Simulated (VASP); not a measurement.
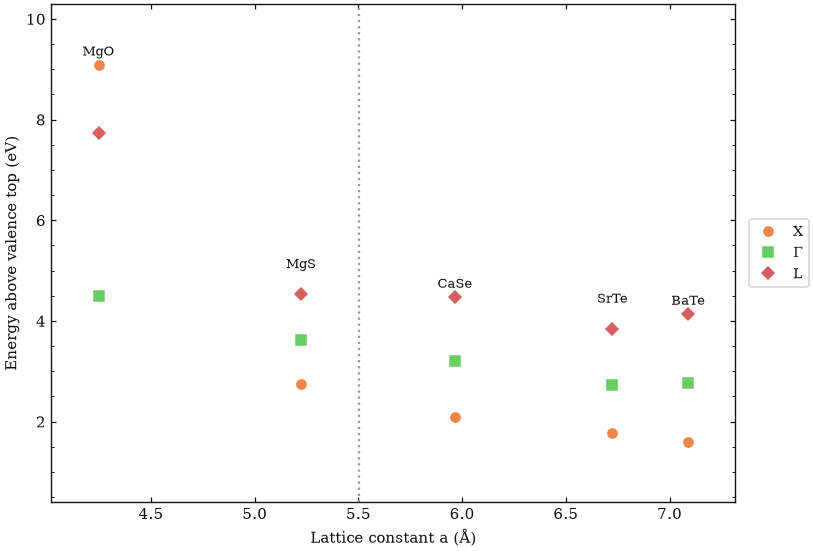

Lowest conduction level at each named k point, counted from the valence-band top at Γ, for six rocksalt crystals against the lattice constant, each in the cell that this method relaxed. All by VASP with PBE, without spin-orbit coupling, no moments; potentials: VASP PAW PBE potentials, release 64 (Mg, O) (MgO); VASP PAW PBE potentials, release 64 (Mg, S) (MgS); VASP PAW PBE potentials, release 64 (Mg, Se) (MgSe); VASP PAW PBE potentials, release 64 (Ca_sv, Se) (CaSe); VASP PAW PBE potentials, release 64 (Te, Sr_sv) (SrTe); VASP PAW PBE potentials, release 64 (Ba_sv, Te) (BaTe).

```csv
compound,a (Å),k mesh,X (eV),Γ (eV),L (eV)
MgO,4.247,18×18×18,9.09,4.49,7.74
MgS,5.223,10×10×10,2.75,3.62,4.53
CaSe,5.965,8×8×8,2.08,3.21,4.47
SrTe,6.725,8×8×8,1.77,2.73,3.84
BaTe,7.090,8×8×8,1.60,2.77,4.14
```

Q: MgSe (a = 5.504 Å, dotted line) is left out. Estimate its value at Γ.

A: A straight line through the other values at Γ gives 3.58 eV. The run gives 1.75 eV at X, 2.41 eV at Γ and 3.79 eV at L, so the line misses by 1.17 eV: a straight line in the lattice constant doesn't capture this level.

Q: With the valence top at Γ, which of these have their lowest conduction level there too?

A: MgO (direct among these points); MgS has it at X, MgSe has it at X, CaSe has it at X, SrTe has it at X and BaTe has it at X.

LDA, GGA and most meta-GGA functionals understate gaps. Spin-orbit coupling is left out, which matters for Ba, Te and Se. MgO, MgS, MgSe, CaSe and BaTe: the cell was derived from a database entry in an earlier step, so it needn't be the measured one.

Time and hardware: 6 timed runs behind this (PBE cell relaxation; inputs of 2 atoms) took 7 to 66 s of wall time each (median 13 s), on one MPI rank of various AMD EPYC and Intel Xeon processors. Launch command: `mpirun -np 1 vasp_std > vasp.out`. The hosts were shared with other jobs.
